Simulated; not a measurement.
Consider ZrO2.

Input file:

```
crystal:
  lattice:
    - [0.0, 2.5447179886, 2.5447179886]
    - [2.5447179886, 0.0, 2.5447179886]
    - [2.5447179886, 2.5447179886, 0.0]
  atoms:
    - { symbol: Zr, position: [-0.005968696, -0.005968696, -0.005968696] }
    - { symbol: O, position: [0.2670161371, 0.2670161371, 0.2670161371] }
    - { symbol: O, position: [0.7670161371, 0.7670161371, 0.7670161371] }
basis:
  ecutwfc: 500
kpoints:
  mp_grid: { grid: [8, 8, 8] }
hamiltonian:
  xc: r2scan
scf:
  occupations: { method: gaussian, width: 0.05 }
output:
  forces: true
  stress: true
  eigenvalues: true
  write_density: true
  write_potential: true
  elf: true
  volumetric_format: npy
```

Launched as:

```sh
dft run input.yaml --threads 2 --pin off --max-ram 5120MiB --backend cpu --events-out ev --progress --plain --runs-dir out
```

Below, planes, directions and counts refer to the conventional cell (a = 3.60 Å, b = 3.60 Å, c = 8.82 Å, α = 90.00°, β = 90.00°, γ = 120.00°).

Space group R3m; not relaxed (largest force 1.4 eV/Å); computed pressure about 5 GPa in this cell.

These are results of an electronic-structure code, DFT r2SCAN, scalar-relativistic, plane waves, PAW, not measurements.

What can the converged valence pseudo-density and electron localisation function tell about the bonding?

Answer. Zr–O (2.00 Å): ρ at the midpoint is about 0.87 e/Å³; the ELF peaks at about 0.85 in the valence shell of O, 0.6 Å from its nucleus, and drops to about 0.25 between the two atoms: no localised pair shows between them.
Zr–O (2.14 Å): ρ is about 0.6 e/Å³ halfway; the ELF peaks at about 0.85 in the valence shell of O, 0.6 Å from its nucleus, and drops to about 0.20 between the two atoms; no localised pair shows between them.
Zr–O (2.28 Å): ρ at the midpoint is about 0.43 e/Å³; the ELF peaks at about 0.85 in the valence shell of O, 0.7 Å from its nucleus, and drops to about 0.15 between the two atoms: no shared electron pair shows on this line.

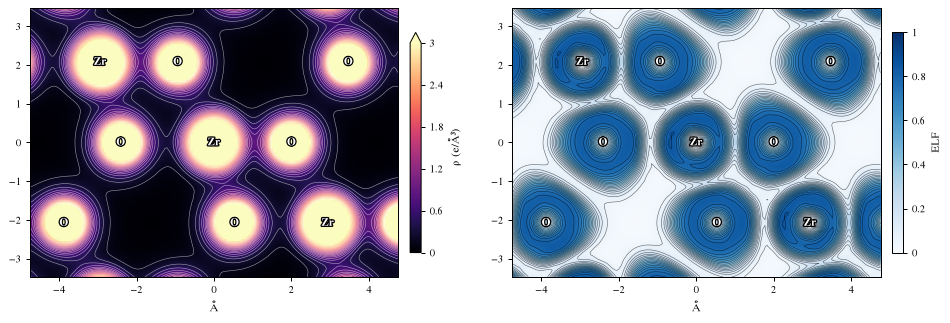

Computed valence pseudo-density and electron localisation function on the (110) plane of the conventional cell, in this order. 

The r2SCAN single point behind this (3 atoms in its input) took 10 s of wall time on 2 threads of Intel Xeon at 2.5 GHz (Skylake/Cascade Lake), with a peak memory of 0.47 GiB. The host was shared, and the program was a development build.
